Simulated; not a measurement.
A point defect in SnO2. A set of calculations on one system.

Supercell: a = 7.56 Å, b = 7.56 Å, c = 11.56 Å, α = 73.48°, β = 73.48°, γ = 80.18°.

Method: DFT PBE, scalar-relativistic, plane waves, PAW.

Core electrons are frozen (PAW), so the maps are meaningful between the atoms, not at the nuclei.

Part 1: The defect

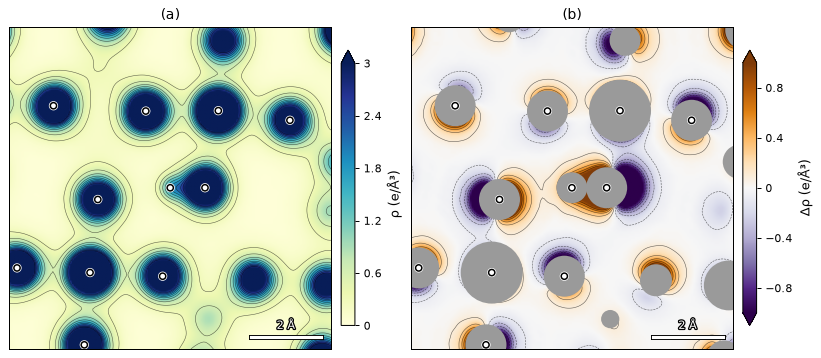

A point defect in SnO2, in a 48-site supercell (relaxed): (a) valence pseudo-density and (b) its difference from the perfect crystal, on a plane through the defect site (centre) and two of its neighbours; periodic copies of the defect may show near the edges. Circles mark nuclei; grey discs cover the cores in (b).

Host space group Pnnm; k mesh 2×2×1, Gaussian smearing of 0.05 eV; spin-polarised. The host cell comes from a database of computed structures, not from a measurement. Periodic copies of the defect are only 7.6 Å apart, so its states may overlap. The defect started at one place with small seeded moments; other sites and spin states weren't tried.

Question: Which defect is it: interstitial H, an oxygen vacancy or a tin vacancy?

Answer: Interstitial H: the cell holds an extra atom off the host sites. Counted by group (filled d shells left out), the cell holds 1 valence electron more than the perfect one, and no moment. The electron count is odd, yet no moment remains: both spins share partly filled bands (by smearing, or filled at some k-points only), which isn't shown to be the ground state.

Part 2: States near the Fermi level

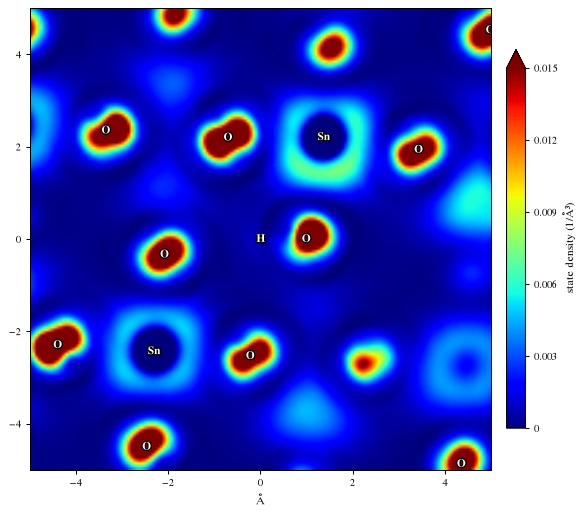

*Interstitial H in SnO2 (48-site supercell, relaxed). Density of the Kohn–Sham states between −0.25 and +0.25 eV from the Fermi level, scaled to one electron: a map on a plane through the defect site (centre) and two of its neighbours; periodic copies of the defect may show near the edges.*

Question: Is this a localised defect state, and where does it sit?

Answer: The summed density of these states is spread over much of the cell: under 10 % lies on the two atoms within 1.2 Å of the site, out of 49.
Shares are sums over atomic cells sized by the Bader volumes.
Projected on a minimal set of atomic orbitals, a measure other than the cells, its character is Sn 5s (45 %), O 2p (30 %) and O 2s (20 %).
The window holds 2.0 one-electron states a cell.
The perfect supercell's gap on this k mesh is 0.8 eV (semilocal functionals narrow gaps, and a coarse mesh can miss the band edges).
The defect cell has no gap at its Fermi level, and these states belong to a host band.

Part 3: Changing the charge

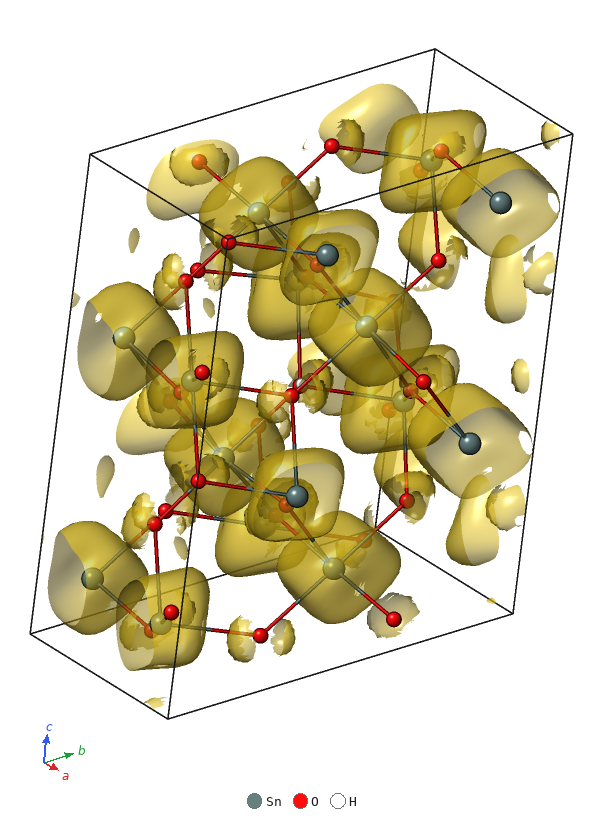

Interstitial H in SnO2 (48-site supercell, charge +1 at the neutral defect's positions). Change of density from the neutral defect, for each electron removed, positive where density is lost: yellow surfaces at +0.003, none at −0.003 1/Å³, in the supercell (defect at the centre) seen slightly off an axis (the regions close to the nuclei are left out). Cores are masked to 0.9 Å (Sn), 0.6 Å (O) and 0.4 Å (H).

Host space group Pnnm; k mesh 2×2×1, Gaussian smearing of 0.05 eV; spin-polarised; the charge is compensated by a uniform background, with no correction for the cell's size. The H atom has relaxed 0.8 Å away from where it was put; distances are from its end position. The host cell comes from a database of computed structures, not from a measurement. Periodic copies of the defect are only 7.6 Å apart, so its states may overlap. The defect started at one place with small seeded moments; other sites and spin states weren't tried.

Question: Where does the charge come from or go?

Answer: The map is the change of the whole density, so it holds the host's screening as well as the carrier: under 10 % of it stands above the even share that like atoms far from the site hold, and under 10 % lies on the two atoms within 1.2 Å of the site, out of 49.
- Shares are sums over atomic cells sized by the Bader volumes.
- Neither charge state keeps a moment in this calculation; in the one with an odd electron count both spins share partly filled bands, which isn't shown to be the ground state.
- The neutral cell has no gap at its Fermi level: its highest electrons sit in a partly filled band, so moments needn't be whole; PBE's narrow gaps, its spreading of carriers and the small cell can add to this.

Cost: 5 timed runs behind this (inputs of 48 to 49 atoms) took 6.8 s to 4.4 min of wall time each (median 2.3 min), on 4 threads of Arm Neoverse V2. Launch command: `dft run input.yaml --threads 4 --pin off --max-ram 10240MiB --backend cpu --events-out ev --progress --plain --runs-dir out`. The machines were shared with other jobs. The program was a development build.
